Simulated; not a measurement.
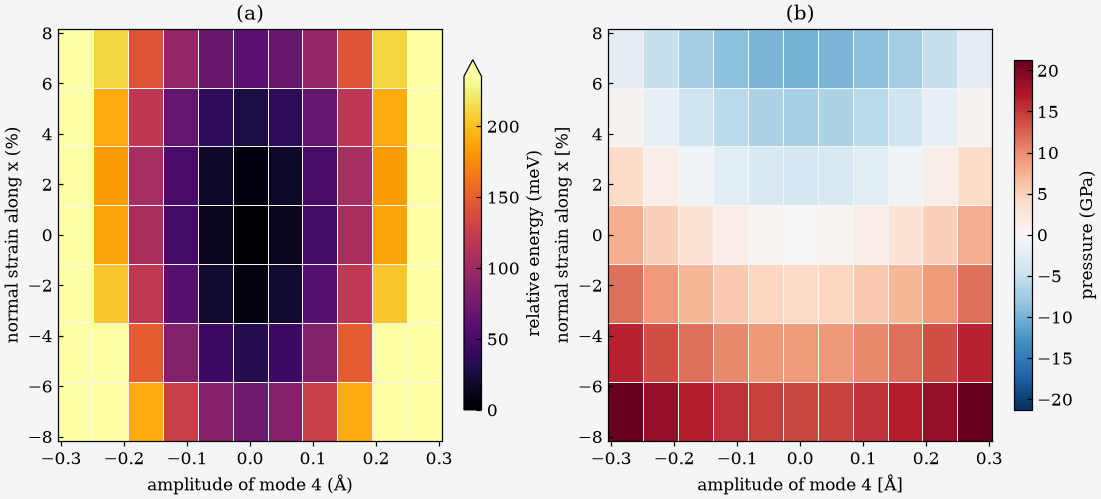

TiPd (Pm-3m, No. 221; 2 atoms in the cell). 
- The energy is mapped over a normal mode and a strain (zone-centre modes of the 2-atom cell of this scan) (x, y and z along the cube axes).
- The first coordinate is: amplitude of mode 4 (175 cm⁻¹), largest displacement in the unstrained cell; the second: normal strain along x.
- Nothing is relaxed (the pattern is fixed in fractional coordinates).
- The grid has 11 × 7 points; 42 points were computed and 35 follow by symmetry.
- Points are written as (first, second).
- All energies are given in meV per cell relative to the lowest grid point.
- Computed with DFT PBEsol, scalar-relativistic, plane waves, PAW. Settings: cutoff 520 eV, k-mesh 14×14×14, gaussian smearing 0.15 eV, no spin polarisation.

Panel (a) is the energy; panel (b) is the computed pressure, in GPa.

The picture shows one coloured cell a grid point, one colour for all values above the top of the scale.

How does the pressure vary over the map, and what is it at the lowest grid point?

It runs from −10.0 GPa at (0.000 Å, 7.00 %) to 21.3 GPa at (−0.277 Å, −7.00 %). At the lowest grid point, (0.000 Å, 0.00 %), it is 0.1 GPa.

The run behind this (2 atoms in its input) needed 9.1 min (wall time) on one thread of Arm Neoverse V2. Command: `dft run input.yaml --threads 1 --pin off --max-ram 2048MiB --backend cpu --events-out ev --progress --plain --runs-dir out`. The host was shared with other jobs. The program was a development build.
